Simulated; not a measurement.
Input file:

```
crystal:
  lattice:
    - [4.0965482452, 0.0, 0.0]
    - [0.0, 2.4824625282, 2.482733596]
    - [0.0, -2.4824625282, 2.482733596]
  atoms:
    - { symbol: Li, position: [0.5, 0.4462513563, 0.4462513563] }
    - { symbol: Li, position: [0.5, 0.9462513563, 0.9462513563] }
    - { symbol: H, position: [0.0589605251, 0.44637861, 0.94637861] }
    - { symbol: H, position: [0.9410394749, 0.94637861, 0.44637861] }
    - { symbol: O, position: [0.2950528442, 0.4462270337, 0.9462270337] }
    - { symbol: O, position: [0.7049471558, 0.9462270337, 0.4462270337] }
basis:
  ecutwfc: 500
kpoints:
  mp_grid: { grid: [6, 6, 6] }
hamiltonian:
  xc: r2scan
scf:
  occupations: { method: gaussian, width: 0.02 }
output:
  forces: true
  stress: true
  eigenvalues: true
  write_density: true
  write_potential: true
  elf: true
  volumetric_format: npy
relax:
  adjacent_minimum: "off"
  f_tol: 0.005
  max_steps: 50
  cell: { stress_tol: 0.05 }
```

Launched as:

```sh
dft run input.yaml --threads 2 --pin off --max-ram 5120MiB --backend cpu --events-out ev --progress --plain --runs-dir out
```

Below, planes, directions and counts refer to the conventional cell (a = 3.51 Å, b = 3.51 Å, c = 4.28 Å, α = 90.00°, β = 90.00°, γ = 90.00°).

The fields are those of the relaxed geometry.

Space group P4/nmm; a cell that goes back to a database of computed crystals (as listed there, or changed since), not necessarily the ambient phase.

Method: DFT r2SCAN, scalar-relativistic, plane waves, PAW.

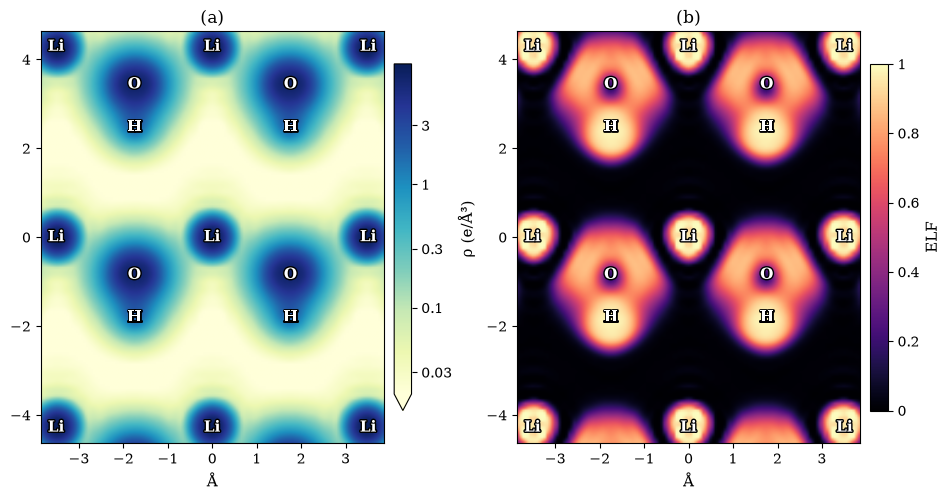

LiHO. (a) valence pseudo-density; (b) ELF on the (010) plane of the conventional cell.

**What does the map show?**

The section cuts through Li, H and O sites.
O–H (0.96 Å): ρ is about 3.7 e/Å³ halfway; the ELF climbs to about 0.95 towards the hydrogen, as it does in any bond to H (an ordinary covalent bond to hydrogen).
Li–O (1.95 Å): ρ is about 0.39 e/Å³ halfway; the ELF peaks at about 0.85 in the valence shell of O, 0.6 Å from its nucleus, and falls to about 0 next to Li (a closed-shell, largely ionic contact).
Between the atoms the lowest density in this plane is 0.01 e/Å³.
The features right at Li lie inside the PAW spheres, where the map follows smoothed inner orbitals and isn't to be read closely.

The r2SCAN cell relaxation behind this (6 atoms in its input) needed 22 s of wall time on 2 threads of Intel Xeon Platinum 8488C (Sapphire Rapids), with a peak memory of 0.52 GiB. The host was shared with other jobs. The program was a development build.
